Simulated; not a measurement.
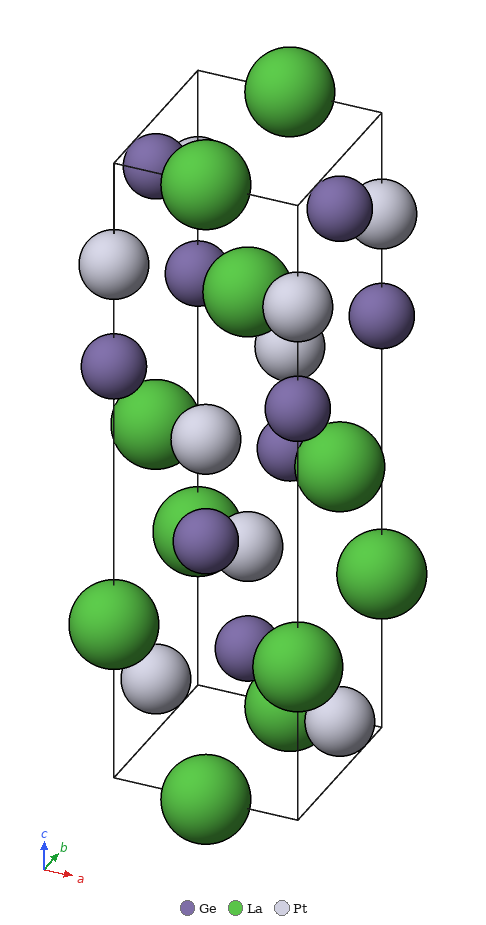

A spheres-only rendering, viewed from a general direction. The wireframe shows the conventional unit cell.

LaGePt, space group I4_1md (No. 109), a = 4.30 Å, b = 4.30 Å, c = 15.15 Å, α = 90.00°, β = 90.00°, γ = 90.00°.

Level of theory and settings: unnamed code, DFT PBE, spin-orbit coupling, plane waves, PAW, a cutoff energy of 420 eV, k-points about 0.21 Å⁻¹ apart, Gaussian smearing of 0.05 eV, no moments seeded, so the run stays non-magnetic, spinor wavefunctions.

**Classify it as metallic or gapped, with the value.**

No gap: in this calculation bands cross the Fermi level.

**Would the cell expand or shrink if it could?**

The computed pressure is -0.4 GPa (stretched: it would shrink).

It goes back to a structure listed in the Materials Project. Earlier steps of the study, as a rule a relaxation of our own, may have changed the cell and positions, so they can lie some per cent off the listed ones. An electronic-structure calculation with the program was run on it.

Time and hardware: the PBE single point with spin-orbit coupling behind this (6 atoms in its input) took 2.1 min of wall time on 4 threads of Intel Xeon 6975P-C (Granite Rapids), with a peak memory of 3.2 GiB. The host was shared, and the program was a development build.
